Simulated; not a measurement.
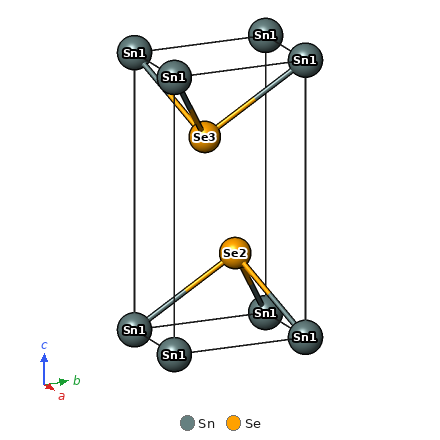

The system is SnSe2 (P-3m1, No. 164; 3 atoms in the cell); the picture shows the reference structure. 
- The energy is mapped over the lattice constants a and c of the conventional cell.
- Coordinates scanned: (1) lattice constant a (and b); (2) lattice constant c.
- Nothing is relaxed (fractional coordinates fixed).
- The grid has 9 × 9 points.
- Points are written as (first, second).
- Energies: meV/atom, counted from the lowest grid point.
- The band gap closes in part of the range.
- These are results of an electronic-structure code, DFT PBE+D3(BJ), scalar-relativistic, plane waves, PAW, not measurements. Settings: cutoff 420 eV, k-mesh 12×12×6 in the order of the run's cell vectors, gaussian smearing 0.03 eV, no spin polarisation.

Its coordinates:

```yaml
crystal:
  lattice:
    - [3.84004, 0.00000, 0.00000]
    - [-1.92002, 3.32558, 0.00000]
    - [0.00000, 0.00000, 6.00991]
  atoms:
    - { symbol: Sn, position: [0.00000, 0.00000, 0.00000] }
    - { symbol: Se, position: [0.33333, 0.66667, 0.26513] }
    - { symbol: Se, position: [0.66667, 0.33333, 0.73487] }
```

The input of one point:

```yaml
crystal:
  lattice:
    - [3.8400433021, 0.0, 0.0]
    - [-1.9200216511, 3.3255750513, 0.0]
    - [0.0, 0.0, 6.0099097605]
  atoms:
    - { symbol: Sn, position: [0.0, 0.0, 0.0] }
    - { symbol: Se, position: [0.3333333333, 0.6666666667, 0.2651331237] }
    - { symbol: Se, position: [0.6666666667, 0.3333333333, 0.7348668763] }
basis:
  ecutwfc: 420
kpoints:
  mp_grid: { grid: [12, 12, 6] }
hamiltonian:
  xc: pbe
  dispersion: d3bj
scf:
  occupations: { method: gaussian, width: 0.03 }
output:
  forces: true
  stress: true
  eigenvalues: true
```

Range: lattice constant a (and b) from 3.648 to 4.032 Å; lattice constant c from 4.712 to 7.308 Å.

**Predict the map.**

The lowest grid point is at (3.840 Å, 6.010 Å). No other kind of well shows on this grid. The highest grid point, (3.648 Å, 4.712 Å), lies 916 meV/atom above the lowest.

```
lattice constant c ↓, lattice constant a (and b) →  3.648  3.696  3.744  3.792  3.840  3.888  3.936  3.984  4.032
                                             7.308    280    278    283    294    310    332    358    388    422
                                             6.984    174    167    168    175    189    209    234    263    296
                                             6.659     94     81     77     81     91    107    129    156    188
                                             6.334     55     34     22     19     24     36     53     77    105
                                             6.010     70     38     16      4      0      4     14     31     53
                                             5.685    154    106     69     43     27     19     18     25     38
                                             5.361    318    248    190    145    111     86     71     63     64
                                             5.036    570    470    385    315    257    211    175    149    132
                                             4.712    916    779    660    557    469    396    335    285    246
```

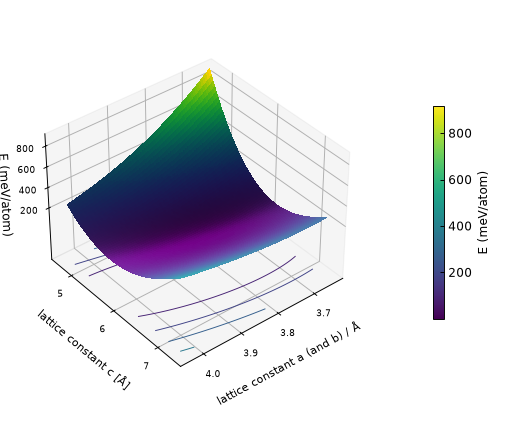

In the figure: a relief with its contours projected below. Between grid points the surface is interpolated.

The whole map (81 points run) took 7.7 min on 1 thread of Intel(R) Xeon(R) 6975P-C (Granite Rapids) (shared host).
